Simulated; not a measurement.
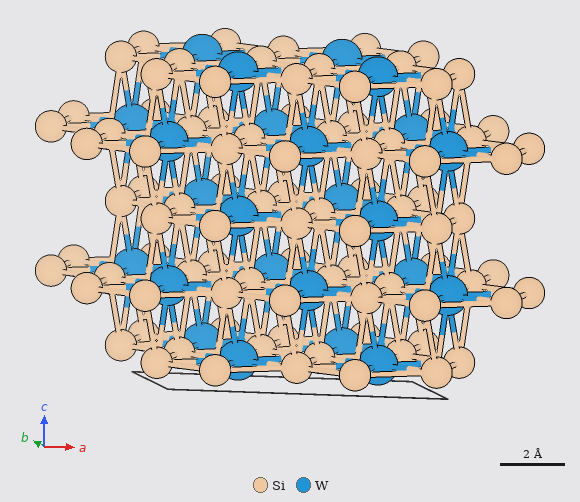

This is the input geometry for a relaxation of a slab of composition Si₂W (cut from the I4/mmm phase). A ball-and-stick model of the 2 × 1 repeat of the cell, outlined in the plane, without the vacuum, seen slightly off an axis.

The slab is the (1 1 0) face of Si2W.

Computed with DFT PBE, scalar-relativistic, plane waves, PAW.

The input:
```yaml
crystal:
  lattice:
    - [4.566546473, 0.0, 0.0]
    - [-2.2832732365, 3.9336866682, 0.0]
    - [0.0, 0.0, 24.1330929461]
  atoms:
    - { symbol: Si, position: [0.1654325919, 0.3308651837, 0.3107765762] }
    - { symbol: Si, position: [0.8345674081, 0.6691348163, 0.3107765762] }
    - { symbol: W, position: [0.5, 0.0, 0.3107765762] }
    - { symbol: Si, position: [0.6654325919, 0.3308651837, 0.4053882881] }
    - { symbol: Si, position: [0.3345674081, 0.6691348163, 0.4053882881] }
    - { symbol: W, position: [0.0, 0.0, 0.4053882881] }
    - { symbol: Si, position: [0.1654325919, 0.3308651837, 0.5] }
    - { symbol: Si, position: [0.8345674081, 0.6691348163, 0.5] }
    - { symbol: W, position: [0.5, 0.0, 0.5] }
    - { symbol: Si, position: [0.6654325919, 0.3308651837, 0.5946117119] }
    - { symbol: Si, position: [0.3345674081, 0.6691348163, 0.5946117119] }
    - { symbol: W, position: [0.0, 0.0, 0.5946117119] }
    - { symbol: Si, position: [0.1654325919, 0.3308651837, 0.6892234238] }
    - { symbol: Si, position: [0.8345674081, 0.6691348163, 0.6892234238] }
    - { symbol: W, position: [0.5, 0.0, 0.6892234238] }
basis:
  ecutwfc: 420
kpoints:
  mp_grid: { grid: [9, 9, 1] }
hamiltonian:
  xc: pbe
scf:
  occupations: { method: gaussian, width: 0.1 }
output:
  forces: true
  eigenvalues: true
  write_density: true
  write_potential: true
  elf: true
  volumetric_format: npy
relax:
  adjacent_minimum: "off"
  f_tol: 0.02
  max_steps: 60
efield:
  axis: 3
  dipole_correction: true
  ramp_width: 0.04
```

Command:
```bash
dft run input.yaml --threads 4 --pin off --max-ram 9216MiB --backend cpu --events-out ev --progress --plain --runs-dir out
```

What does the optimiser find from here?

Answer. The energy falls by 0.334 eV per cell of the calculation in 4 geometry steps. The largest force component goes from 1.9 to 0.0091 eV/Å. The largest moves relative to the structure's centre, 0.12 Å, are those of W3 and W15. W15 goes along the normal (−c). By element the largest moves are W 0.12 Å, Si 0.06 Å. The cell stays as it was. Near-neighbour distances that change, for instance: Si10–W15 2.628 → 2.509 Å, Si13–Si14 2.603 → 2.531 Å, W12–W15 3.229 → 3.168 Å, Si1–W6 2.628 → 2.678 Å.

After the run, drawn alike:

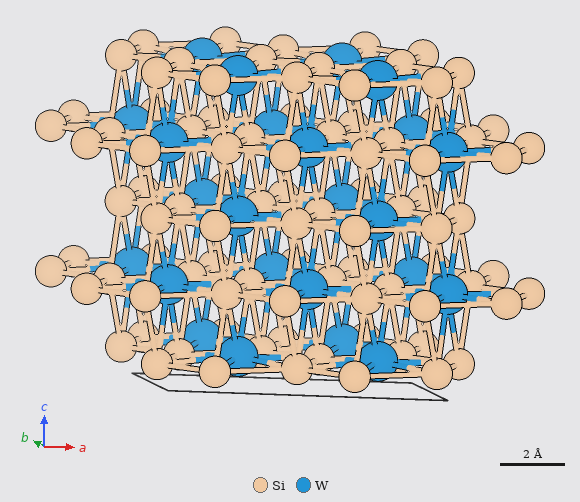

Timing: the PBE relaxation behind this (15 atoms in its input) needed 2.6 min of wall time on 4 threads of Arm Neoverse V1, with a peak memory of 1.3 GiB. The host was shared with other jobs. The program was a development build.
